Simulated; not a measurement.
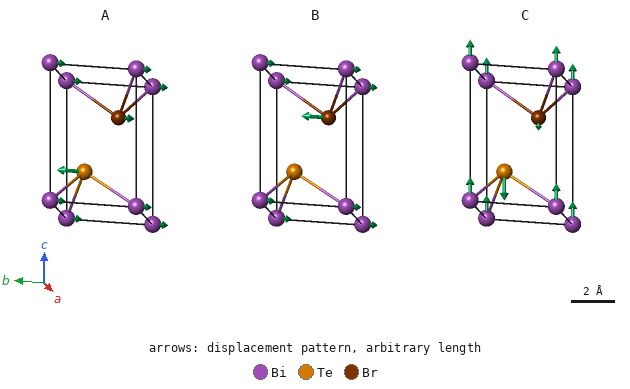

Three optical modes of solid BiTeBr at the zone centre, in no order (one member of each degenerate set). Displacements are drawn as green arrows; their common scale and sign are arbitrary. The picture is a ball-and-stick view of the cell of the calculation, seen from a free direction.

These are results of DFT PBEsol, scalar-relativistic, plane waves, PAW, not measurements. Settings: plane-wave cutoff 420 eV; k-point mesh 6 × 6 × 4; occupations fixed; no spin polarisation.

Frequencies are those without the non-analytic (LO–TO) term.

Question: Rank the modes by frequency, softest first.

Answer: B (75 cm⁻¹), A (115 cm⁻¹), C (158 cm⁻¹). B, E: The Te atoms hardly move; the Br sublattice moves against the Bi sublattice, along b; the kinetic energy is shared as Br 71 %, Bi 29 %. A, E: The Te sublattice moves against the Br and Bi sublattices, along b; the kinetic energy is shared as Te 69 %, Bi 21 %, Br 10 %. C, A₁: The Te and Br sublattices move against the Bi sublattice, along c; the kinetic energy is shared as Te 52 %, Bi 45 %, Br 3 %.

Cost: the PBEsol phonon run behind this took 22 min (wall time) on one thread of Intel Xeon Platinum 8488C (Sapphire Rapids), with a peak memory of 2.6 GiB. Launch command: `dft run input.yaml --threads 1 --pin off --max-ram 4096MiB --backend cpu --events-out ev --progress --plain --runs-dir out`. The host was shared with other jobs. The program was a development build.
